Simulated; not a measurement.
Start from this file.

```cif
data_structure
_symmetry_space_group_name_H-M 'P 1'
_symmetry_Int_Tables_number 1
_cell_length_a 3.6843
_cell_length_b 3.6843
_cell_length_c 5.4370
_cell_angle_alpha 90.000
_cell_angle_beta 90.000
_cell_angle_gamma 90.000
_cell_volume 73.80
loop_
_atom_site_label
_atom_site_type_symbol
_atom_site_fract_x
_atom_site_fract_y
_atom_site_fract_z
_atom_site_occupancy
Na1 Na 0.00000 0.00000 0.00000 1
Cl1 Cl 0.50000 0.50000 0.00000 1
Na2 Na 0.50000 0.50000 0.50000 1
Cl2 Cl 0.00000 0.00000 0.50000 1
```

Summarise the structure in words.

Formula: NaCl. Its lattice is body-centred tetragonal, its space group I4/mmm (No. 139). Content of the cell: 2 Na, 2 Cl (Z = 2). The Na atoms are each bonded to six Cl in an octahedral arrangement at 2.61 to 2.72 Å. Cl is linked to six Na in an octahedral arrangement at 2.61 to 2.72 Å. The bonds build a three-dimensional framework.

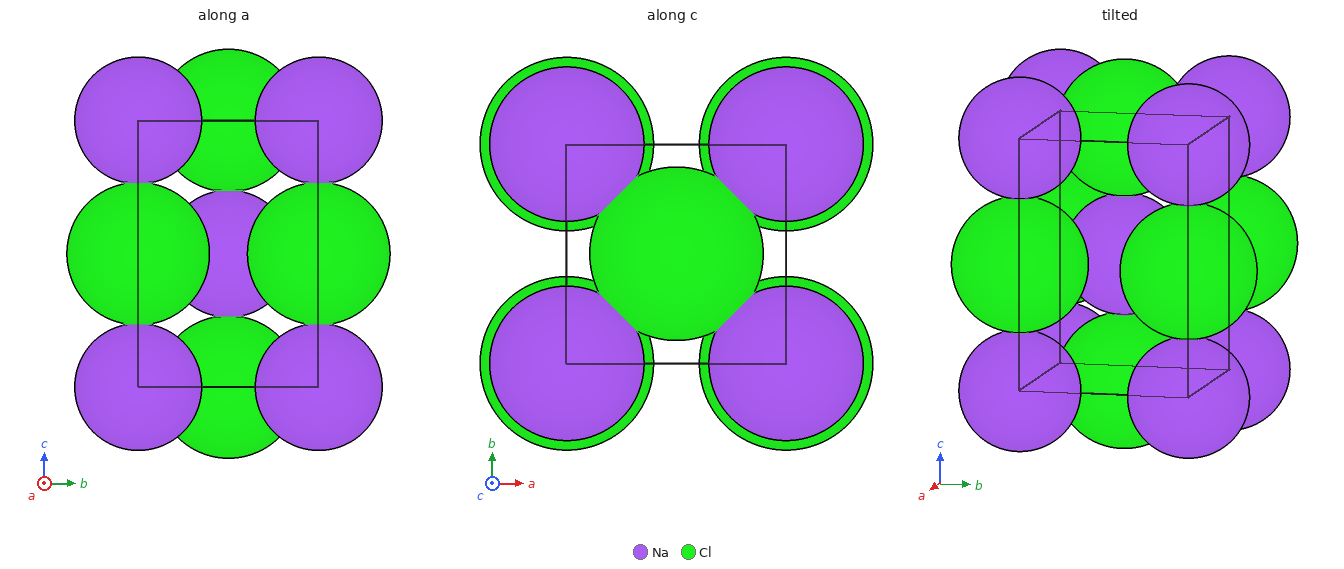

The crystal in a space-filling representation, seen along the a axis, along the c axis and slightly off an axis. Lines trace the edges of the conventional unit cell.

Origin of the cell: a measured structure from the Crystallography Open Database. The cell was then strained or its atoms displaced on purpose. It went into a calculation with the program.

At this level of theory the run's own cell isn't at rest (compressed, at 7 GPa), so its distances can differ from those at equilibrium, the more so the softer the solid.

The PBEsol single point behind this (2 atoms in its input) took 1.8 s of wall time on one thread of Arm Neoverse V2, with a peak memory of 0.29 GiB. Launch command: `dft run input.yaml --threads 1 --pin off --max-ram 2560MiB --backend cpu --events-out ev --progress --plain --runs-dir out`. The host was shared, so the time is rough. The program was a development build.
